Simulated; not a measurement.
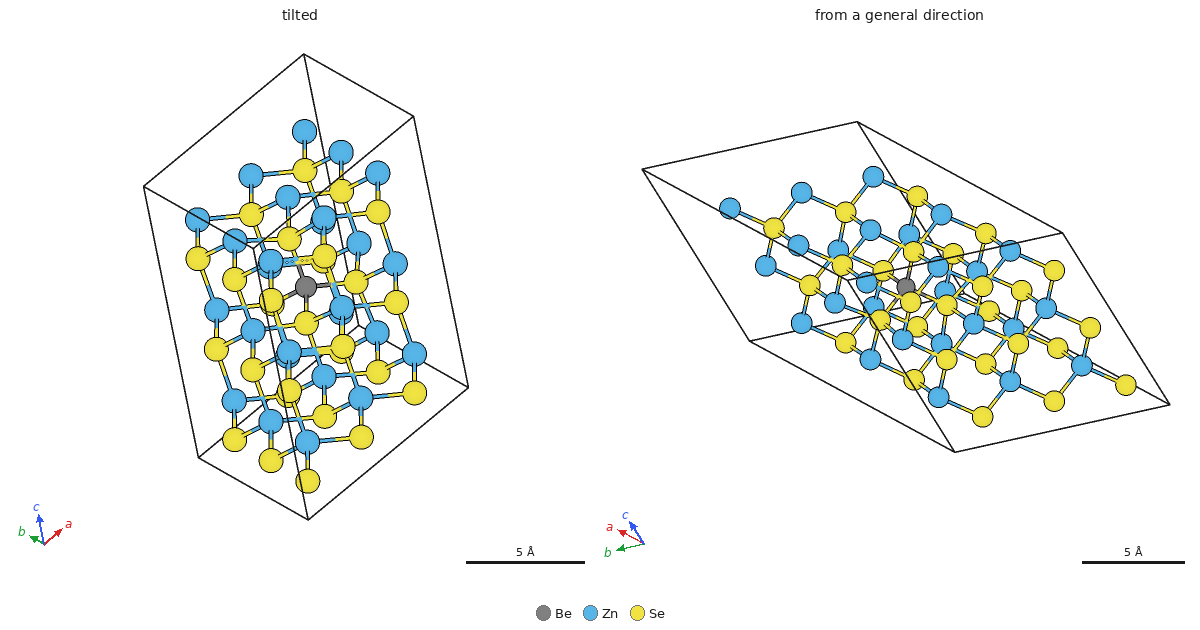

Shown here is a ball-and-stick view of the crystal, taken slightly off an axis and from a general direction. The parallelepiped is the supercell. The host is ZnSe, in a cell of 54 sites, and the cell is neutral.

Name the defect and give its surroundings.

Answer. Beryllium on a zinc site (a substitutional impurity). It is bonded to four Se in a tetrahedral arrangement at about 2.3 Å.

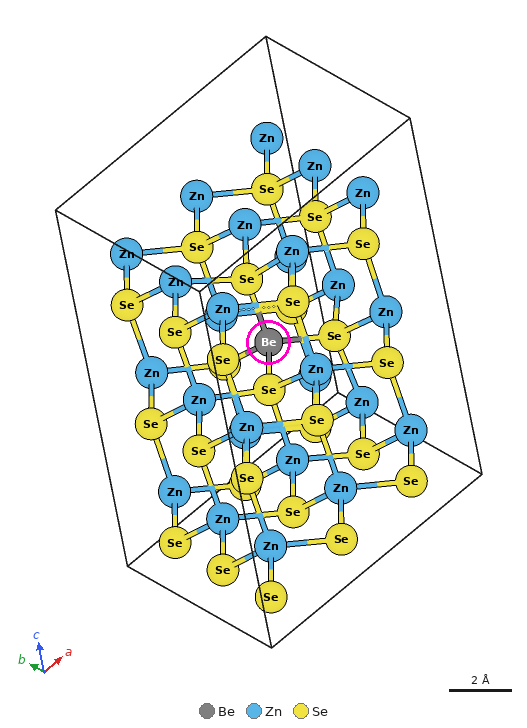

The same cell with a ring at the defect's site.

The atoms were relaxed in the host's cell with DFT PBE, scalar-relativistic, plane waves, PAW.

Cost: the PBE relaxation behind this (54 atoms in its input) took 2.1 min of wall time on 8 threads of Arm Neoverse V1, with a peak memory of 7.4 GiB. The machine was shared with other jobs. The program was a development build.
